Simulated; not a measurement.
# GaN: geometry relaxation (part 1 of 3)

GaN (interface cell, 16 atoms in the cell), computed with DFT PBE, scalar-relativistic, plane waves, PAW, no spin polarisation.

The structure derives from a Materials Project entry. It belongs to a series of runs on one base structure; here: antiphase boundary on (1 1 0), species swapped.

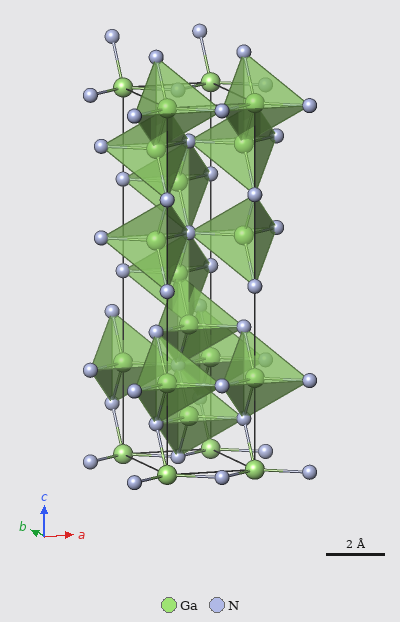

Figure 1. The structure as given in the input (polyhedral view of the cell of the calculation, seen slightly off an axis; polyhedra are completed across the faces of the cell).

**Input**
```yaml
crystal:
  lattice:
    - [3.2162589205, 0.0, 0.0]
    - [0.0, 4.5484769855, 0.0]
    - [0.0, 0.0, 12.8650356821]
  atoms:
    - { symbol: Ga, position: [0.0, 0.0, 0.0] }
    - { symbol: "N", position: [0.0, 0.25, 0.125] }
    - { symbol: Ga, position: [0.5, 0.5, 0.125] }
    - { symbol: "N", position: [0.5, 0.75, 0.0] }
    - { symbol: Ga, position: [0.0, 0.0, 0.25] }
    - { symbol: "N", position: [0.0, 0.25, 0.375] }
    - { symbol: Ga, position: [0.5, 0.5, 0.375] }
    - { symbol: "N", position: [0.5, 0.75, 0.25] }
    - { symbol: "N", position: [0.0, 0.0, 0.5] }
    - { symbol: Ga, position: [0.0, 0.25, 0.625] }
    - { symbol: "N", position: [0.5, 0.5, 0.625] }
    - { symbol: Ga, position: [0.5, 0.75, 0.5] }
    - { symbol: "N", position: [0.0, 0.0, 0.75] }
    - { symbol: Ga, position: [0.0, 0.25, 0.875] }
    - { symbol: "N", position: [0.5, 0.5, 0.875] }
    - { symbol: Ga, position: [0.5, 0.75, 0.75] }
basis:
  ecutwfc: 420
kpoints:
  mp_grid: { grid: [8, 6, 2] }
hamiltonian:
  xc: pbe
scf:
  occupations: { method: gaussian, width: 0.05 }
output:
  forces: true
  stress: true
  eigenvalues: true
  populations: true
  write_density: true
  write_potential: true
  elf: true
  volumetric_format: npy
relax:
  adjacent_minimum: "off"
  f_tol: 0.02
  max_steps: 45
  cell: { fix: [a, b, alpha, beta, gamma], stress_tol: 0.1 }
```

Machine: 2 threads of Arm Neoverse V2, 24 GiB of memory available, shared host.

Run as:
```bash
dft run input.yaml --threads 2 --pin off --max-ram 5120MiB --backend cpu --events-out ev --progress --plain --runs-dir out
```

**The program's output**
```
Engine: dft, aarch64-unknown-linux-gnu
Pseudopotentials: kind: paw
Pseudopotential: Ga, paw, valence charge 13, recommended cutoff 420 eV (normal), Ga.paw
Pseudopotential: N, paw, valence charge 5, recommended cutoff 420 eV (normal), N.paw
Functional definition: PBE
  parameter kappa = 0.804
  parameter beta = 0.06672455060314922
  exchange = pbe_x(kappa = kappa, mu = beta*pi^2/3)
  correlation = pbe_c(beta = beta)
Crystal: 16 atoms, lattice volume = 188.204 Å³
Basis set: ecut = 420 eV, 3699 PW (Γ), exchange–correlation on 48×64×180 points (8 copies of the dense FFT grid, shifted against one another)
Bands: 88, of which v1, the nominal top of the filled ones, is band 72 counted from 1 (71 counted from 0)
Symmetry: 8 space group operations
Space group: Pnnm (ITA 58), of the structure as read, at distance tolerance 5.7e-5 Å
k-points: 40 of 96
Non-local potential: Ga, projectors of the file, l = 0: 2, l = 1: 2, l = 2: 3, l = 3: 1
Non-local potential: N, projectors of the file, l = 0: 2, l = 1: 2, l = 2: 1
PAW form: soft (Blöchl's): semilocal exchange-correlation on the pseudo side does not see the compensation charge
PAW one-centre angular grid: Ga, 590 points (default); XC on 64 Gauss nodes
PAW one-centre angular grid: N, 110 points (default); XC on 64 Gauss nodes
Initial density: superposition of atomic densities (neutral atoms: chi_scale 0, normalization atom), corrected by the library's trained network
Initial wavefunctions: pseudopotential atomic-orbital guess
Functional: x = pbe(κ = 0.804, μ = 0.2195149727645171), c = pbe(β = 0.06672455060314922)
SCF iter   1: F=—  HF=-33332.956090 eV  |F-HF|=—  |Δ(HF+E_count)|=         —  Δρ=1.02e-2  dr2=2.61e-1  ethr=1.77e-3  ⟨swp⟩=6.0  Hψ=12404  notcnv=0  defer=72
preconditioner: auto → Kerker (q_TF=auto, 2.609 Å⁻¹)  [metal: Δε(μ)=0.037 eV  Ē_g=15.891 eV  σ=0.050 eV  W_gap=0.39  n_scr=62 (ndim 8)  ℏωp=32.5 eV  f_vac=0.002  D(μ)=0.94/eV (n_scr^D=2)]
SCF iter   2: F=—  HF=-33332.912556 eV  |F-HF|=—  |Δ(HF+E_count)|=   4.35e-2  Δρ=5.78e-3  dr2=1.05e-1  ethr=1.81e-4  ⟨swp⟩=2.0  Hψ=4291  notcnv=0  defer=354
preconditioner: auto → Resta (q_TF=auto, 2.609 Å⁻¹)  ε∞=5.2  [insulator: Δε(μ)=0.092 eV  Ē_g=15.870 eV  σ=0.050 eV  W_gap=0.81  n_scr=62 (ndim 8)  ℏωp=32.5 eV  f_vac=0.002  D(μ)=0.47/eV (n_scr^D=2)  ε∞_Penn≈5.2]
SCF iter   3: F=—  HF=-33332.884741 eV  |F-HF|=—  |Δ(HF+E_count)|=   2.78e-2  Δρ=1.61e-3  dr2=5.31e-3  ethr=7.27e-5  ⟨swp⟩=2.0  Hψ=6011  notcnv=0  defer=354
SCF iter   4: F=—  HF=-33332.883456 eV  |F-HF|=—  |Δ(HF+E_count)|=   1.28e-3  Δρ=8.89e-4  dr2=1.22e-3  ethr=3.69e-6  ⟨swp⟩=2.0  Hψ=6140  notcnv=0  defer=354
SCF iter   5: F=—  HF=-33332.882989 eV  |F-HF|=—  |Δ(HF+E_count)|=   4.67e-4  Δρ=2.90e-4  dr2=1.82e-4  ethr=8.47e-7  ⟨swp⟩=2.0  Hψ=5734  notcnv=0  defer=354
SCF iter   6: F=—  HF=-33332.883035 eV  |F-HF|=—  |Δ(HF+E_count)|=   4.59e-5  Δρ=7.29e-5  dr2=1.17e-5  ethr=1.27e-7  ⟨swp⟩=2.0  Hψ=5864  notcnv=0  defer=354
SCF iter   7: F=—  HF=-33332.883194 eV  |F-HF|=—  |Δ(HF+E_count)|=   1.59e-4  Δρ=4.39e-5  dr2=2.19e-6  ethr=8.13e-9  ⟨swp⟩=2.0  Hψ=6208  notcnv=0  defer=363
SCF iter   8: F=—  HF=-33332.883193 eV  |F-HF|=—  |Δ(HF+E_count)|=   1.24e-6  Δρ=8.38e-6  dr2=1.20e-7  ethr=1.52e-9  ⟨swp⟩=2.0  Hψ=6041  notcnv=0  defer=365
SCF iter   9: F=-33332.883193 eV  HF=-33332.883193 eV  |F-HF|=6.61e-9  |Δ(HF+E_count)|=   1.52e-7  Δρ=2.37e-6  dr2=9.90e-9  ethr=6.94e-11  ⟨swp⟩=12.8  Hψ=22964  notcnv=0
SCF 1 converged in 9 iterations: F = -33332.883193 eV  dr2 = 9.90e-9
  greatest PAW one-centre occupation: 0.995 electrons in one spin orbital (limit 2), on the Ga atom at site 9 (counted from 0), in its partial waves of l = 2
relax step   1: F+E_penalty+E_count = -33332.88319321 eV  Δ(F+E_penalty+E_count) = +0.000e0 eV  max|allowed force component| = 5.329e0 eV/Å  Δτ_max = 0.0000 Å  P = +12.301 GPa  Ω = 188.204 Å³  fix = [a, b, alpha, beta, gamma]  reactions: a +6.297, b +12.362 GPa  (9 SCF iters, dr2 threshold 1.00e-7 eV, accepted)
Crystal: 16 atoms, lattice volume = 193.720 Å³
Basis set: ecut = 420 eV, 3801 PW (Γ), exchange–correlation on 48×64×180 points (8 copies of the dense FFT grid, shifted against one another)
Initial density: handed on by an earlier stage of this run
Initial wavefunctions: those handed on with the density
iter 1 solved again at ethr=8.78e-4 eV; its pass at ethr=3.10e-3 eV (dr2=1.26e0 eV) is discarded
SCF iter   1: F=—  HF=-33336.575121 eV  |F-HF|=—  |Δ(HF+E_count)|=         —  Δρ=4.14e-2  dr2=1.27e0  ethr=8.78e-4  ⟨swp⟩=2.1  Hψ=15933  notcnv=0
preconditioner: auto → Resta (q_TF=auto, 2.597 Å⁻¹)  ε∞=5.1  [insulator: Δε(μ)=0.382 eV  Ē_g=15.806 eV  σ=0.050 eV  W_gap=0.79  n_scr=62 (ndim 8)  ℏωp=32.0 eV  f_vac=0.003  D(μ)=0.95/eV (n_scr^D=2)  ε∞_Penn≈5.1]
SCF iter   2: F=—  HF=-33336.395774 eV  |F-HF|=—  |Δ(HF+E_count)|=   1.79e-1  Δρ=2.13e-2  dr2=3.74e-1  ethr=8.78e-4  ⟨swp⟩=2.0  Hψ=4163  notcnv=0
SCF iter   3: F=—  HF=-33336.363274 eV  |F-HF|=—  |Δ(HF+E_count)|=   3.25e-2  Δρ=3.10e-3  dr2=1.14e-2  ethr=2.60e-4  ⟨swp⟩=3.2  Hψ=7260  notcnv=0
SCF iter   4: F=—  HF=-33336.353834 eV  |F-HF|=—  |Δ(HF+E_count)|=   9.44e-3  Δρ=1.51e-3  dr2=2.95e-3  ethr=7.92e-6  ⟨swp⟩=2.0  Hψ=7160  notcnv=0  defer=278
SCF iter   5: F=—  HF=-33336.353915 eV  |F-HF|=—  |Δ(HF+E_count)|=   8.06e-5  Δρ=3.74e-4  dr2=2.42e-4  ethr=2.05e-6  ⟨swp⟩=2.9  Hψ=6650  notcnv=0  defer=278
SCF iter   6: F=—  HF=-33336.354108 eV  |F-HF|=—  |Δ(HF+E_count)|=   1.93e-4  Δρ=9.57e-5  dr2=1.63e-5  ethr=1.68e-7  ⟨swp⟩=2.0  Hψ=5963  notcnv=0  defer=278
SCF iter   7: F=—  HF=-33336.354108 eV  |F-HF|=—  |Δ(HF+E_count)|=   1.68e-7  Δρ=5.41e-5  dr2=3.67e-6  ethr=1.13e-8  ⟨swp⟩=2.0  Hψ=6058  notcnv=0  defer=278
SCF iter   8: F=-33336.354107 eV  HF=-33336.354107 eV  |F-HF|=1.43e-7  |Δ(HF+E_count)|=   1.13e-6  Δρ=1.72e-5  dr2=4.76e-7  ethr=1.11e-9  ⟨swp⟩=13.4  Hψ=33984  notcnv=0
SCF 2 converged in 8 iterations: F = -33336.354107 eV  dr2 = 4.76e-7
relax step   2: F+E_penalty+E_count = -33336.35410650 eV  Δ(F+E_penalty+E_count) = -3.471e0 eV  max|allowed force component| = 1.400e0 eV/Å  Δτ_max = 0.1938 Å  P = +1.758 GPa  Ω = 193.720 Å³  energy of the carried Pulay correction = -1.644e-2 eV  fix = [a, b, alpha, beta, gamma]  reactions: a +2.483, b +5.650 GPa  (8 SCF iters, dr2 threshold 1.60e-6 eV, accepted)
Crystal: 16 atoms, lattice volume = 189.646 Å³
Basis set: ecut = 420 eV, 3719 PW (Γ), exchange–correlation on 48×64×180 points (8 copies of the dense FFT grid, shifted against one another)
iter 1 solved again at ethr=5.08e-4 eV; its pass at ethr=3.10e-3 eV (dr2=7.31e-1 eV) is discarded
SCF iter   1: F=—  HF=-33337.110875 eV  |F-HF|=—  |Δ(HF+E_count)|=         —  Δρ=3.15e-2  dr2=7.33e-1  ethr=5.08e-4  ⟨swp⟩=2.4  Hψ=16344  notcnv=0
preconditioner: auto → Resta (q_TF=auto, 2.606 Å⁻¹)  ε∞=5.1  [insulator: Δε(μ)=0.832 eV  Ē_g=15.896 eV  σ=0.050 eV  W_gap=1.00  n_scr=62 (ndim 8)  ℏωp=32.4 eV  f_vac=0.000  D(μ)=0.00/eV (n_scr^D=0)  ε∞_Penn≈5.1]
SCF iter   2: F=—  HF=-33336.982510 eV  |F-HF|=—  |Δ(HF+E_count)|=   1.28e-1  Δρ=1.59e-2  dr2=2.03e-1  ethr=5.08e-4  ⟨swp⟩=2.0  Hψ=4162  notcnv=0
SCF iter   3: F=—  HF=-33336.964128 eV  |F-HF|=—  |Δ(HF+E_count)|=   1.84e-2  Δρ=2.32e-3  dr2=7.18e-3  ethr=1.41e-4  ⟨swp⟩=2.6  Hψ=6998  notcnv=0
SCF iter   4: F=—  HF=-33336.959490 eV  |F-HF|=—  |Δ(HF+E_count)|=   4.64e-3  Δρ=1.16e-3  dr2=1.93e-3  ethr=4.98e-6  ⟨swp⟩=2.0  Hψ=6823  notcnv=0
SCF iter   5: F=—  HF=-33336.959178 eV  |F-HF|=—  |Δ(HF+E_count)|=   3.13e-4  Δρ=3.18e-4  dr2=1.81e-4  ethr=1.34e-6  ⟨swp⟩=2.1  Hψ=5769  notcnv=0
SCF iter   6: F=—  HF=-33336.959289 eV  |F-HF|=—  |Δ(HF+E_count)|=   1.12e-4  Δρ=6.37e-5  dr2=9.85e-6  ethr=1.26e-7  ⟨swp⟩=2.0  Hψ=6301  notcnv=0
SCF iter   7: F=—  HF=-33336.959293 eV  |F-HF|=—  |Δ(HF+E_count)|=   3.72e-6  Δρ=2.63e-5  dr2=9.53e-7  ethr=1.11e-9  ⟨swp⟩=12.1  Hψ=33464  notcnv=0
SCF iter   8: F=-33336.959293 eV  HF=-33336.959293 eV  |F-HF|=1.08e-7  |Δ(HF+E_count)|=   5.79e-7  Δρ=9.83e-6  dr2=1.66e-7  ethr=6.62e-10  ⟨swp⟩=9.9  Hψ=30517  notcnv=0
SCF 3 converged in 8 iterations: F = -33336.959293 eV  dr2 = 1.66e-7
  greatest PAW one-centre occupation: 0.995 electrons in one spin orbital (limit 2), on the Ga atom at site 15 (counted from 0), in its partial waves of l = 2
relax step   3: F+E_penalty+E_count = -33336.95929252 eV  Δ(F+E_penalty+E_count) = -6.052e-1 eV  max|allowed force component| = 1.738e0 eV/Å  Δτ_max = 0.2000 Å  P = +3.345 GPa  Ω = 189.646 Å³  energy of the carried Pulay correction = -4.346e-3 eV  fix = [a, b, alpha, beta, gamma]  reactions: a +2.538, b +7.207 GPa  (8 SCF iters, dr2 threshold 1.60e-6 eV, accepted)
Crystal: 16 atoms, lattice volume = 187.230 Å³
Basis set: ecut = 420 eV, 3691 PW (Γ), exchange–correlation on 48×64×180 points (8 copies of the dense FFT grid, shifted against one another)
iter 1 solved again at ethr=3.62e-4 eV; its pass at ethr=3.10e-3 eV (dr2=5.21e-1 eV) is discarded
SCF iter   1: F=—  HF=-33337.466794 eV  |F-HF|=—  |Δ(HF+E_count)|=         —  Δρ=2.75e-2  dr2=5.28e-1  ethr=3.62e-4  ⟨swp⟩=2.7  Hψ=15469  notcnv=0
preconditioner: auto → Resta (q_TF=auto, 2.611 Å⁻¹)  ε∞=5.1  [insulator: Δε(μ)=1.191 eV  Ē_g=16.107 eV  σ=0.050 eV  W_gap=1.00  n_scr=62 (ndim 8)  ℏωp=32.6 eV  f_vac=0.001  D(μ)=0.00/eV (n_scr^D=0)  ε∞_Penn≈5.1]
SCF iter   2: F=—  HF=-33337.406854 eV  |F-HF|=—  |Δ(HF+E_count)|=   5.99e-2  Δρ=1.30e-2  dr2=1.08e-1  ethr=3.62e-4  ⟨swp⟩=2.1  Hψ=4614  notcnv=0
SCF iter   3: F=—  HF=-33337.409804 eV  |F-HF|=—  |Δ(HF+E_count)|=   2.95e-3  Δρ=1.77e-3  dr2=4.75e-3  ethr=7.47e-5  ⟨swp⟩=2.2  Hψ=7047  notcnv=0
SCF iter   4: F=—  HF=-33337.410955 eV  |F-HF|=—  |Δ(HF+E_count)|=   1.15e-3  Δρ=6.71e-4  dr2=5.28e-4  ethr=3.30e-6  ⟨swp⟩=2.0  Hψ=6261  notcnv=0
SCF iter   5: F=—  HF=-33337.410517 eV  |F-HF|=—  |Δ(HF+E_count)|=   4.38e-4  Δρ=2.21e-4  dr2=8.34e-5  ethr=3.67e-7  ⟨swp⟩=2.0  Hψ=6320  notcnv=0
SCF iter   6: F=—  HF=-33337.410513 eV  |F-HF|=—  |Δ(HF+E_count)|=   3.84e-6  Δρ=5.32e-5  dr2=7.82e-6  ethr=5.79e-8  ⟨swp⟩=2.0  Hψ=6153  notcnv=0
SCF iter   7: F=-33337.410514 eV  HF=-33337.410515 eV  |F-HF|=8.50e-7  |Δ(HF+E_count)|=   1.80e-6  Δρ=1.83e-5  dr2=4.58e-7  ethr=1.11e-9  ⟨swp⟩=12.0  Hψ=32363  notcnv=0
SCF 4 converged in 7 iterations: F = -33337.410514 eV  dr2 = 4.58e-7
relax step   4: F+E_penalty+E_count = -33337.41051442 eV  Δ(F+E_penalty+E_count) = -4.512e-1 eV  max|allowed force component| = 6.895e-1 eV/Å  Δτ_max = 0.1505 Å  P = +4.498 GPa  Ω = 187.230 Å³  energy of the carried Pulay correction = +2.952e-3 eV  fix = [a, b, alpha, beta, gamma]  reactions: a +1.534, b +7.050 GPa  (7 SCF iters, dr2 threshold 1.60e-6 eV, accepted)
Crystal: 16 atoms, lattice volume = 191.659 Å³
Basis set: ecut = 420 eV, 3775 PW (Γ), exchange–correlation on 48×64×180 points (8 copies of the dense FFT grid, shifted against one another)
iter 1 solved again at ethr=3.65e-4 eV; its pass at ethr=3.10e-3 eV (dr2=5.26e-1 eV) is discarded
SCF iter   1: F=—  HF=-33337.523325 eV  |F-HF|=—  |Δ(HF+E_count)|=         —  Δρ=2.66e-2  dr2=5.30e-1  ethr=3.65e-4  ⟨swp⟩=2.2  Hψ=16494  notcnv=0
preconditioner: auto → Resta (q_TF=auto, 2.601 Å⁻¹)  ε∞=5.0  [insulator: Δε(μ)=0.501 eV  Ē_g=16.007 eV  σ=0.050 eV  W_gap=1.00  n_scr=62 (ndim 8)  ℏωp=32.2 eV  f_vac=0.001  D(μ)=0.00/eV (n_scr^D=0)  ε∞_Penn≈5.0]
SCF iter   2: F=—  HF=-33337.434303 eV  |F-HF|=—  |Δ(HF+E_count)|=   8.90e-2  Δρ=1.36e-2  dr2=1.51e-1  ethr=3.65e-4  ⟨swp⟩=2.1  Hψ=4165  notcnv=0
SCF iter   3: F=—  HF=-33337.417626 eV  |F-HF|=—  |Δ(HF+E_count)|=   1.67e-2  Δρ=1.76e-3  dr2=5.08e-3  ethr=1.05e-4  ⟨swp⟩=2.4  Hψ=6868  notcnv=0
SCF iter   4: F=—  HF=-33337.415784 eV  |F-HF|=—  |Δ(HF+E_count)|=   1.84e-3  Δρ=9.81e-4  dr2=1.62e-3  ethr=3.53e-6  ⟨swp⟩=2.0  Hψ=6328  notcnv=0
SCF iter   5: F=—  HF=-33337.415309 eV  |F-HF|=—  |Δ(HF+E_count)|=   4.76e-4  Δρ=4.01e-4  dr2=3.33e-4  ethr=1.12e-6  ⟨swp⟩=2.5  Hψ=6042  notcnv=0
SCF iter   6: F=—  HF=-33337.415456 eV  |F-HF|=—  |Δ(HF+E_count)|=   1.47e-4  Δρ=1.02e-4  dr2=2.37e-5  ethr=2.31e-7  ⟨swp⟩=2.0  Hψ=6226  notcnv=0
SCF iter   7: F=—  HF=-33337.415454 eV  |F-HF|=—  |Δ(HF+E_count)|=   1.96e-6  Δρ=3.94e-5  dr2=2.48e-6  ethr=1.65e-8  ⟨swp⟩=2.0  Hψ=6395  notcnv=0
SCF iter   8: F=-33337.415453 eV  HF=-33337.415452 eV  |F-HF|=1.33e-7  |Δ(HF+E_count)|=   1.53e-6  Δρ=9.13e-6  dr2=1.65e-7  ethr=1.11e-9  ⟨swp⟩=11.3  Hψ=32831  notcnv=0
SCF 5 converged in 8 iterations: F = -33337.415453 eV  dr2 = 1.65e-7
relax step   5: F+E_penalty+E_count = -33337.41545253 eV  Δ(F+E_penalty+E_count) = -4.938e-3 eV  max|allowed force component| = 8.216e-1 eV/Å  Δτ_max = 0.1466 Å  P = +1.384 GPa  Ω = 191.659 Å³  energy of the carried Pulay correction = -1.036e-2 eV  fix = [a, b, alpha, beta, gamma]  reactions: a +2.620, b +4.413 GPa  (8 SCF iters, dr2 threshold 1.60e-6 eV, accepted)
Crystal: 16 atoms, lattice volume = 190.099 Å³
Basis set: ecut = 420 eV, 3731 PW (Γ), exchange–correlation on 48×64×180 points (8 copies of the dense FFT grid, shifted against one another)
iter 1 solved again at ethr=6.91e-5 eV; its pass at ethr=3.10e-3 eV (dr2=9.95e-2 eV) is discarded
```

The PBE cell relaxation behind this (16 atoms in its input) needed 3.2 min of wall time on 2 threads of Arm Neoverse V2. The machine was shared, and the program was a development build.
